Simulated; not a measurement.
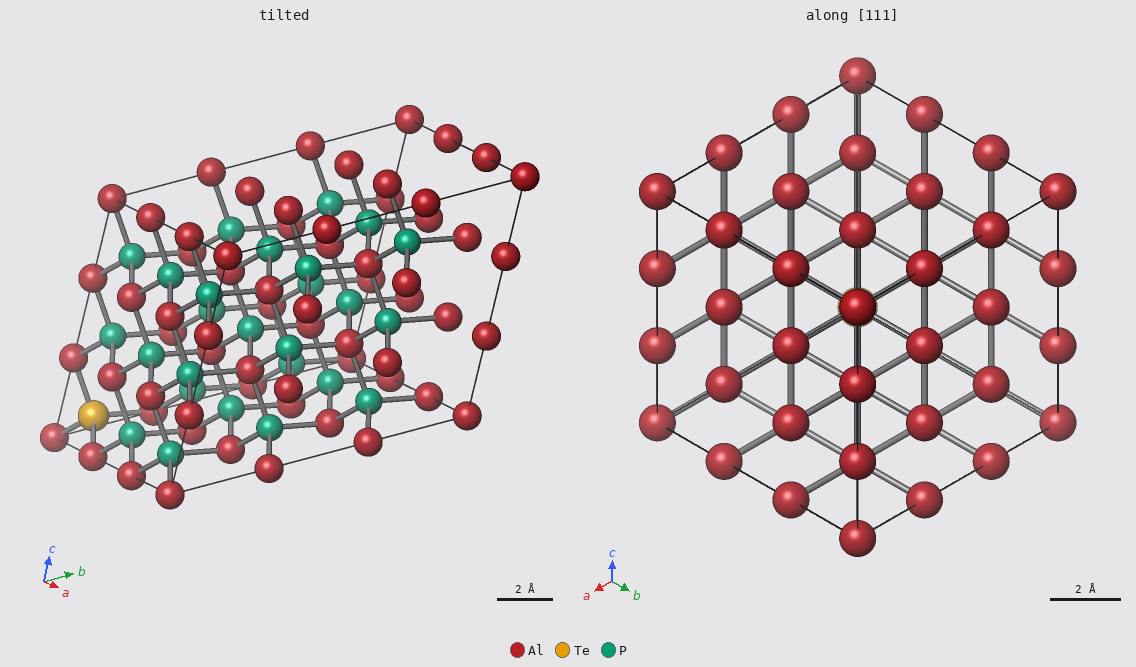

Ball-and-stick drawing of the structure, looking slightly off an axis and along [111]. The simulation cell is outlined; an atom on or near a face, edge or corner is repeated at each equivalent position.

- Chemical formula Al$_{27}$TeP$_{26}$.
- It belongs to space group F-43m (No. 216) and has a face-centred cubic lattice.
- Counting shared atoms by their share gives 27 Al, 1 Te, 26 P, or 54 atoms.
- Each Te has four Al in a tetrahedral arrangement at about 2.4 Å. The neighbours of P are four Al in a tetrahedral arrangement at about 2.4 Å.
- Within bonding distance, the neighbour counts come to Al 4.
- The bonds build a three-dimensional framework.

Origin of the cell: a structure as deposited in the Crystallography Open Database, repeated into a supercell with a point defect put in. Earlier steps of the study may have refined or changed the cell and positions. It was run through an electronic-structure code as a DFT input.

At this level of theory the cell isn't at rest (compressed, at 4 GPa and force components up to 2.3 eV/Å), so its distances can differ from those at equilibrium, the more so the softer the solid.

A run of the calculation behind this (54 atoms in its input) took 41 s on 4 threads of Arm Neoverse V2, with a peak memory of 3.9 GiB. Command: `dft run input.yaml --threads 4 --pin off --max-ram 8192MiB --backend cpu --events-out ev --progress --plain --runs-dir out`. The host was shared, and the program was a development build.
